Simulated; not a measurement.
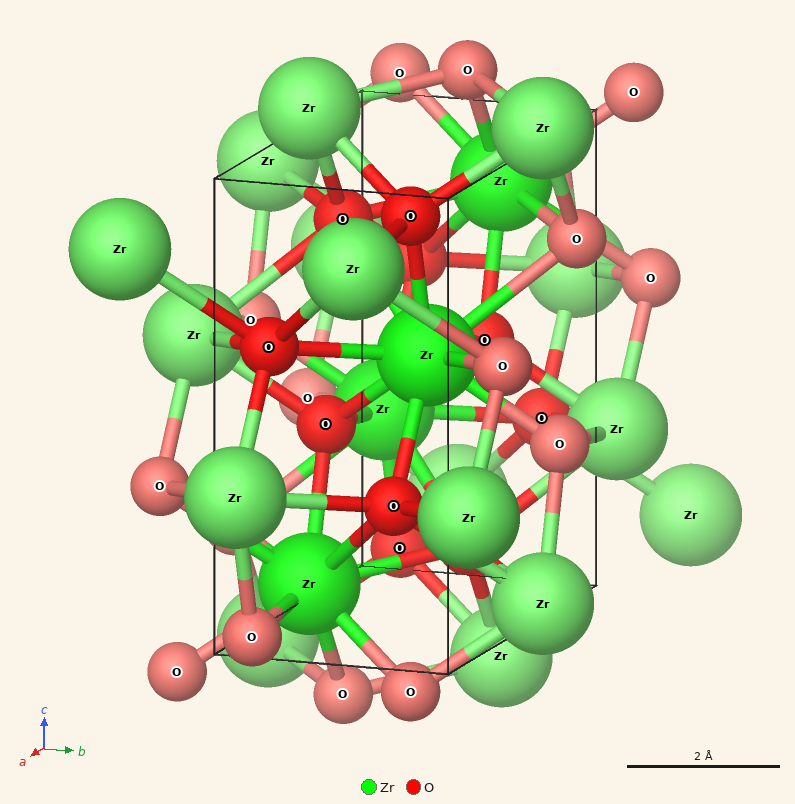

Shown here is a ball-and-stick view of the crystal, taken slightly off an axis. The edges of the conventional unit cell are marked. The first bonded neighbours in the surrounding cells are also shown, in fainter colours.

Size of the cell: a = 5.52 Å, b = 3.28 Å, c = 6.42 Å, α = 90.00°, β = 90.00°, γ = 90.00°.

The composition is ZrO2.

**What space-group symmetry does the structure have?**

Pnma (No. 62), with Zr on 4c, O on 4c and O on 4c.

**What is Zr bonded to?**

Each Zr has nine O at about 2.1 to 2.5 Å. Some metal-metal contacts may not be counted.

**How far does the bonding extend?**

The bonds build a three-dimensional framework.

Starting structure: a structure listed in the Materials Project. Atoms and cell were optimised with DFT LDA, scalar-relativistic, plane waves, PAW.

The LDA cell relaxation behind this (12 atoms in its input) took 88 s (wall time) on 2 threads of Intel Xeon at 2.5 GHz (Skylake/Cascade Lake), with a peak memory of 0.59 GiB. The host was shared with other jobs. The program was a development build.
